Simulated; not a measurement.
## Electronic structure of VMo12S26 (cell with a defect) in real space

Input

```
crystal:
  lattice:
    - [1.5925883332, 6.4363691201, 7.4383206521]
    - [-6.3703533327, -1.8389626057, 7.4383206521]
    - [4.7777649996, -4.5974065144, 7.4383206521]
  atoms:
    - { symbol: V, position: [0.0773786216, 0.6920116794, 0.2306092995], spin: 3.0 }
    - { symbol: Mo, position: [1.0000730593, 1.0003559946, 0.9995237344] }
    - { symbol: Mo, position: [0.1542219221, 0.3835932536, 0.4621251387] }
    - { symbol: Mo, position: [0.308819495, 0.7689177175, 0.9221633273] }
    - { symbol: Mo, position: [0.3856077594, 0.4609684257, 0.1533508779] }
    - { symbol: Mo, position: [0.5394483961, 0.8456318071, 0.6146286547] }
    - { symbol: Mo, position: [0.7688832887, 0.9234455282, 0.3075408205] }
    - { symbol: Mo, position: [0.2309826012, 0.0760105924, 0.6927641078] }
    - { symbol: Mo, position: [0.461297289, 0.1541844961, 0.3842877122] }
    - { symbol: Mo, position: [0.6160340261, 0.537954142, 0.8458404651] }
    - { symbol: Mo, position: [0.6926061965, 0.2305870997, 0.0766920165] }
    - { symbol: Mo, position: [0.8461769907, 0.6147361387, 0.5388501869] }
    - { symbol: Mo, position: [0.9233463826, 0.3072377341, 0.7691974402] }
    - { symbol: S, position: [0.4804185388, 0.0951175783, 0.6337094638] }
    - { symbol: S, position: [0.403366237, 0.403420987, 0.4031453469] }
    - { symbol: S, position: [0.5581577238, 0.7873670319, 0.8640736278] }
    - { symbol: S, position: [0.7108431867, 0.1726842587, 0.3260995018] }
    - { symbol: S, position: [0.7887676392, 0.8644079131, 0.556618] }
    - { symbol: S, position: [0.941795341, 0.2493085559, 0.0187527839] }
    - { symbol: S, position: [0.1727851737, 0.325557722, 0.7113138304] }
    - { symbol: S, position: [0.6346935995, 0.480093952, 0.0950767601] }
    - { symbol: S, position: [0.8655214875, 0.5564429938, 0.7877989353] }
    - { symbol: S, position: [0.0193481821, 0.9367116167, 0.2484977537] }
    - { symbol: S, position: [0.0951626951, 0.6340675752, 0.4753748901] }
    - { symbol: S, position: [0.2498484259, 0.0180707807, 0.9420209877] }
    - { symbol: S, position: [0.3220733597, 0.7098783624, 0.1726562983] }
    - { symbol: S, position: [0.3406834044, 0.955479812, 0.4940442063] }
    - { symbol: S, position: [0.2632616458, 0.2635405148, 0.2630738345] }
    - { symbol: S, position: [0.4181946356, 0.6474828872, 0.7243757438] }
    - { symbol: S, position: [0.5710217238, 0.032798074, 0.1861835845] }
    - { symbol: S, position: [0.6487360784, 0.7243851435, 0.4165804737] }
    - { symbol: S, position: [0.8018158302, 0.109260292, 0.8788158174] }
    - { symbol: S, position: [0.0328118876, 0.1857674617, 0.5713938243] }
    - { symbol: S, position: [0.4946505545, 0.3401594132, 0.9551713306] }
    - { symbol: S, position: [0.7254417703, 0.416500665, 0.6478194731] }
    - { symbol: S, position: [0.8829772861, 0.800295396, 0.1120565792] }
    - { symbol: S, position: [0.9588217646, 0.4976863558, 0.3387581131] }
    - { symbol: S, position: [0.109788405, 0.8779288753, 0.8020969159] }
    - { symbol: S, position: [0.1856315746, 0.5734881997, 0.0362442122] }
  host:
    lattice:
      - [1.5925883332, 0.9194813029, 7.4383206521]
      - [-1.5925883332, 0.9194813029, 7.4383206521]
      - [0.0, -1.8389626057, 7.4383206521]
    atoms:
      - { symbol: Mo, position: [0.9997777381, 0.9997777381, 0.9997777381] }
      - { symbol: S, position: [0.4031332036, 0.4031332036, 0.4031332036] }
      - { symbol: S, position: [0.2630900582, 0.2630900582, 0.2630900582] }
basis:
  ecutwfc: 420
  xc_grid: 2
kpoints:
  mp_grid: { grid: [2, 2, 2], shift: [0.5, 0.5, 0.5] }
hamiltonian:
  xc: pbe
scf:
  occupations: { method: gaussian, width: 0.01 }
output:
  forces: true
  stress: false
  eigenvalues: true
  populations: true
  charged_corrections:
    defect_position: [0.07670082, 0.69208543, 0.23054697]
    epsilon: [[12.8691, 0.0, 0.0], [0.0, 12.8691, 0.0], [0.0, 0.0, 3.2679]]
  write_density: true
  write_potential: true
  elf: true
  volumetric_format: npy
magnetization:
  spin_polarized: true
relax:
  adjacent_minimum: "off"
  f_tol: 0.025
  max_steps: 45
```

Command:

```sh
dft run input.yaml --threads 4 --pin off --max-ram 10240MiB --backend cpu --events-out ev --progress --plain --runs-dir out
```

Spin-polarised.

All numbers below come from an electronic-structure code, DFT PBE, scalar-relativistic, plane waves, PAW.

Core electrons are frozen (PAW), and the valence fields are smoothed inside the atomic spheres.

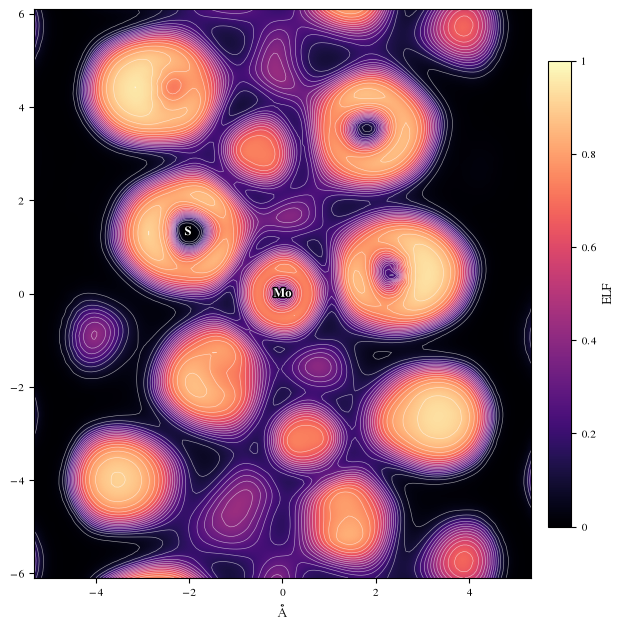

Figure 1. Electron localisation function on the (110) plane of the calculation cell.

> What do the fields say about this system?

- The plane passes through Mo and S nuclei.
- Atoms just off the plane (Mo, 0.6 Å away and S, 0.3 Å away) can leave unmarked features too.
- Mo–S (2.41 Å): the ELF peaks at about 0.85 in the valence shell of S, 0.8 Å from its nucleus, and is about 0.45 at the midpoint.
- The features right at Mo lie inside the PAW spheres, where the map follows smoothed inner orbitals and isn't to be read closely.

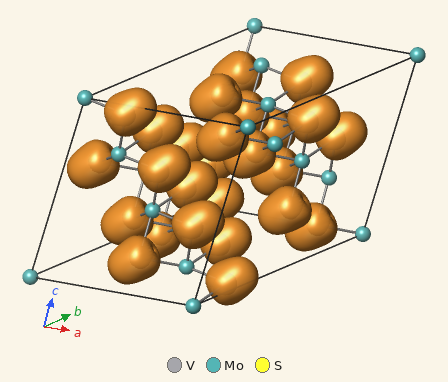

Figure 2. Isosurface of the ELF at 0.7 (orange), seen at an oblique angle. Core shells and regions of very low density are left out. Sticks mark near contacts.

> Describe the localisation domains.

The surface consists of 26 regions wrapped around S (the valence shell of each), counted in one cell of 39 atoms. Regions shared between cells count once. Along the contacts the grid gives the following. V–S (2.36 Å): the ELF peaks at about 0.85 in the valence shell of S, 0.8 Å from its nucleus, and is about 0.55 at the midpoint. Mo–S (2.40 Å): the ELF peaks at about 0.85 in the valence shell of S, 0.8 Å from its nucleus, and is about 0.45 at the midpoint.

Timing: the PBE relaxation behind this (39 atoms in its input) took 2 min (wall time) on 4 threads of Intel Xeon Platinum 8488C (Sapphire Rapids), with a peak memory of 3.9 GiB. The machine was shared with other jobs. The program was a development build.
